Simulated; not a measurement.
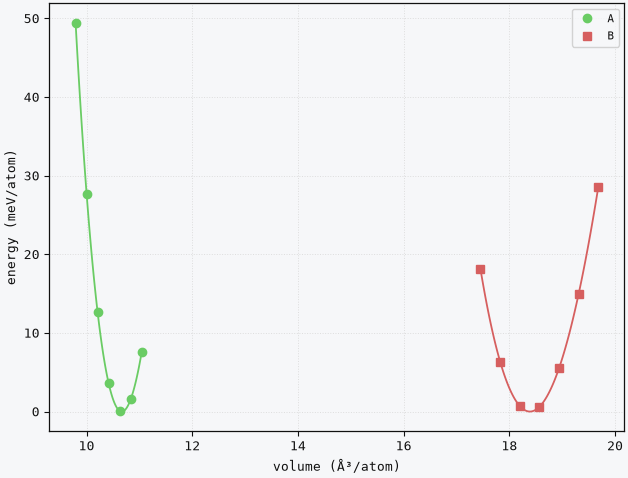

The figure compares two calculations of the energy against volume, each curve from its own zero. The first is for YN, space group F-43m (No. 216).

The cell holds 2 atoms.

Computed with an electronic-structure code: all-electron LAPW DFT, no spin polarisation; energies at scaled volumes of the given cell, shape and fractions fixed, counted from the fit's minimum, third-order Birch-Murnaghan fit. Level: PBE.

```tsv
setting	value
k mesh	9×9×9
occupations	Fermi–Dirac
smearing width	0.05 eV
potentials	all electron LAPW, scalar relativistic
program settings	basis error eV/atom 0.0005
```

In the second, Y is replaced by Al on all its sites, which gives AlN in the same structure. The second calculation uses k mesh 10×10×10.

Question: Which of A and B is the second calculation, and what did the change do?

Answer: A. The equilibrium volume falls from 18.39 to 10.67 Å³/atom (−42 %) and the bulk modulus rises from 112 to 193 GPa (+72 %).

V0 and the bulk modulus come from third-order Birch–Murnaghan fits.

Of two timed runs behind this (PBE equation of state; inputs of 2 atoms), the shorter took 1.9 min of wall time and the longer 2.2 min, on one thread of Arm Neoverse V1 or Intel Xeon at 2.5 GHz (Skylake/Cascade Lake). The hosts were shared with other jobs. The program was a development build.
